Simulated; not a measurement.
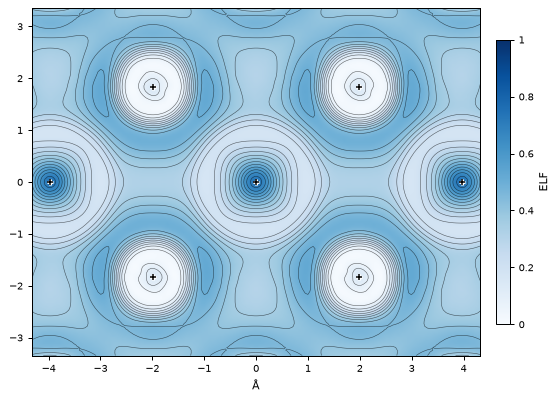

The electron localisation function on a plane through atoms (crosses mark nuclei in the plane).

These are results of DFT PBEsol, scalar-relativistic, plane waves, PAW, not measurements.

Candidates:
A. AlNi2, a = 3.97 Å, b = 3.97 Å, c = 4.91 Å, α = 90.00°, β = 90.00°, γ = 120.00°. Space group P-3m1; a cell that goes back to a database of computed crystals (as listed there, or changed since), not necessarily the ambient phase; computed without spin polarisation.
B. SnO, a = 3.32 Å, b = 5.71 Å, c = 3.89 Å, α = 90.00°, β = 90.00°, γ = 90.00°. Space group Pmn2₁; a cell that goes back to a database of computed crystals (as listed there, or changed since), not necessarily the ambient phase.

Which candidate gave the map?

Answer. Candidate A: AlNi2 on the (101) plane of the conventional cell, which holds Al and Ni.

Wall times: PBEsol single point (6 atoms), 40 s on 2 threads of Intel Xeon at 2.5 GHz (Skylake/Cascade Lake); PBEsol cell relaxation (4 atoms), 3.8 min on one thread of Arm Neoverse V2. This isn't a like-for-like benchmark. The hosts were shared, so the times are rough. The program was a development build.
